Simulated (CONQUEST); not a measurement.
**Sr: 7 runs along one coordinate**

System: Sr (2 atoms in the cell).
Method: Kohn-Sham DFT of a periodic cell, PBE, PseudoDojo NC PBE, no spin polarisation (CONQUEST 1.3).

The 7 runs differ only in the geometry, by an even scaling of the cell at fixed fractional positions. The structure derives from an entry of the Crystallography Open Database.

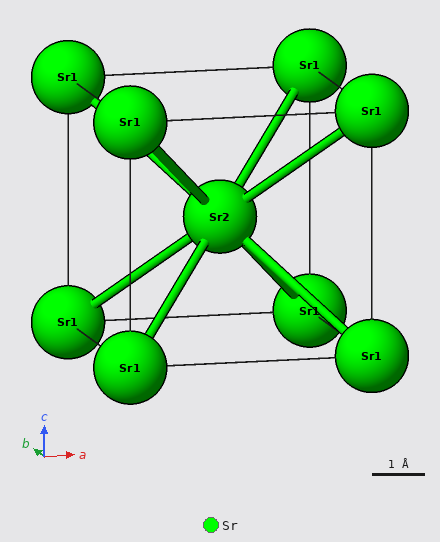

Figure 1. The structure of run 4 (ball-and-stick view of the cell of the calculation, seen slightly off an axis; atoms are numbered from 1 in the order of the input).

## Input of run 4
```
IO.Title Sr
IO.Coordinates coords.dat
IO.FractionalAtomicCoords T
IO.Iprint 2
IO.Iprint_init 1
General.NumberOfSpecies 1
General.PseudopotentialType hamann
AtomMove.TypeOfRun static
AtomMove.FullStress T
Grid.PointsAlongX 48
Grid.PointsAlongY 48
Grid.PointsAlongZ 48
DM.SolutionMethod diagon
Diag.MPMesh T
Diag.GammaCentred T
Diag.MPMeshX 6
Diag.MPMeshY 6
Diag.MPMeshZ 6
Diag.kT 0.00183747
minE.SCTolerance 1e-6
SC.MaxIters 100
IO.AtomChargeOutput T
%block ChemicalSpeciesLabel
1 87.620 Sr
%endblock
```

Command:
```bash
Conquest
```

Lattice vectors (Å) and fractional positions of run 4:
```
   4.870000    0.000000    0.000000
   0.000000    4.870000    0.000000
   0.000000    0.000000    4.870000
Sr  0.000000  0.000000  0.000000
Sr  0.500000  0.500000  0.500000
```

Run 2 has the same physical settings and fractional positions; its lattice vectors (Å) are:
```
   4.804181    0.000000    0.000000
   0.000000    4.804181    0.000000
   0.000000    0.000000    4.804181
```

## Results, with one run withheld

| run | volume per atom (Å³) | free energy per atom, from the lowest run given (meV) | pressure (GPa) |
| --- | --- | --- | --- |
| 1 | 54.286 | 0.00 | 0.08 |
| 2 | 55.441 | ? | ? |
| 3 | 56.596 | 3.69 | −0.41 |
| 4 | 57.751 | 7.38 | −0.66 |
| 5 | 58.906 | 12.97 | −0.88 |
| 6 | 60.061 | 19.89 | −0.92 |
| 7 | 61.216 | 27.05 | −1.08 |

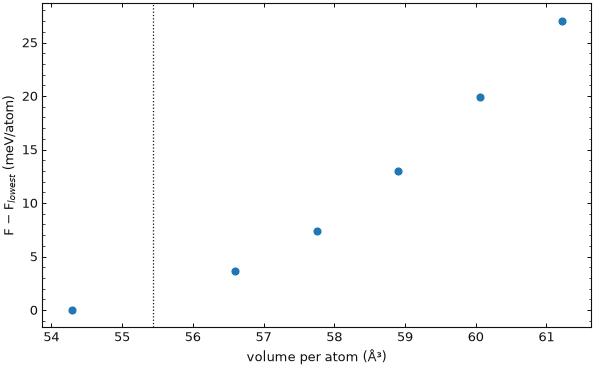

Figure 2. Free energy per atom of the runs given; the dotted line marks run 2.

What should run 2 give?

A cubic polynomial in V^(−2/3) (the Birch–Murnaghan form), fitted to the 6 runs given, misses them by at most 0.26 meV per atom. With x = V^(−2/3) − 0.06669 Å⁻², it reads F = 8.9762 − 5841.5 x + 9.1105e+05 x² + 1.375e+07 x³ (meV per atom). At run 2 it gives 0.88 meV per atom, and the run itself gives 0.83. The slope of the fit gives a pressure −dF/dV of −0.25 GPa there, and the run prints −0.31 GPa. The two needn't agree exactly: the fit is approximate, and the printed stress carries an error of its own. The fit has its minimum at 54.353 Å³ per atom, where V d²F/dV² gives 13.2 GPa: the bulk modulus at this level, since symmetry fixes the shape and the positions.

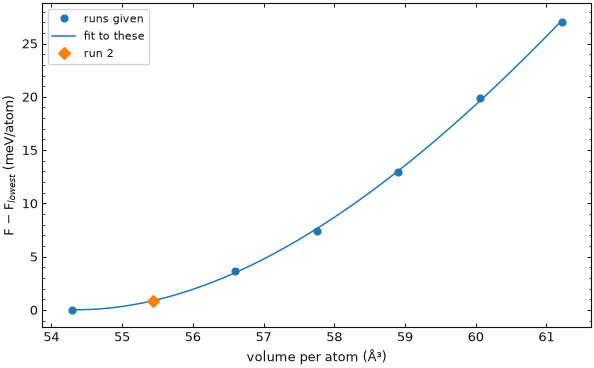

Figure 3. The fit and the withheld run.

## Some lines of the output (run 2)
```
[...]
      Using Fermi-Dirac smearing
          Free Energy (E-TS)               :       -68.457906575112702 Ha
          DFT Total Energy                 :       -68.457000579215673 Ha
          Free Energy (E-TS)               :       -68.457919437568364 Ha
          DFT Total Energy                 :       -68.457146630726612 Ha
          Free Energy (E-TS)               :       -68.458001662023520 Ha
          DFT Total Energy                 :       -68.457172763665099 Ha
          Free Energy (E-TS)               :       -68.458002595336254 Ha
          DFT Total Energy                 :       -68.457172075368746 Ha
          Free Energy (E-TS)               :       -68.458002589121946 Ha
          DFT Total Energy                 :       -68.457172130038202 Ha
      | Free Energy as E-TS      =       -68.458002589121946 Ha
      |* DFT total energy        =       -68.457172130038202 Ha
    force: Average pressure:     -0.30764144 GPa
```

Notes: With a small basis of atomic orbitals these values can differ much from converged plane-wave results.

Run times: 7 timed runs behind this (PBE equation of state) took 30 to 42 s of wall time each (median 34 s), on one thread of Intel Xeon at 2.6 GHz (Ice Lake). The hosts were shared, so the times are rough.
